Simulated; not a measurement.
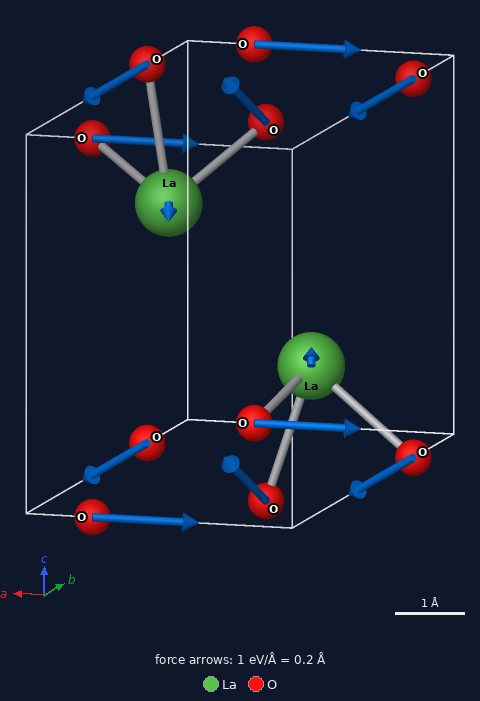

A changed version of a crystal of La$_{2}$O$_{3}$ (set up in P321), with the computed forces as blue arrows. Besides, the cell is strained by 0.0 % along c and −1.0 % across it (volume −2.0 %). A ball-and-stick model of the cell of the calculation, seen from a free direction.

The calculation used DFT, PBEsol, PAW with the program's default frozen-core files, scalar-relativistic. Settings: plane-wave cutoff 420 eV; k-point mesh 6 × 6 × 4; occupations fermi dirac; smearing width 0.02 eV; no spin polarisation.

> Where do the forces point?

The atoms keep their fractional coordinates. No relaxation follows. It costs 101 meV per atom. The pressure goes from 36.3 to 40.4 GPa. The principal stresses (compression positive) are 17.2 GPa along c and 52.0 GPa across it. The largest forces, 7.8 eV/Å, act on 3 O atoms of the calculation's cell. Near-neighbour distances before and after: La–O 2.143 → 2.133 Å. The space group stays P321 (No. 150).

Limits of the set-up: without a dispersion correction the spacing of layers or molecules that only dispersion holds together is unreliable.

Time and hardware: of two timed runs behind this (inputs of 5 atoms), the shorter took 3.7 s of wall time and the longer 24 s, on 2 threads of Arm Neoverse V2. Launch command: `dft run input.yaml --threads 2 --pin off --max-ram 8192MiB --backend cpu --events-out ev --progress --plain --runs-dir out`. The hosts were shared, and the program was a development build.
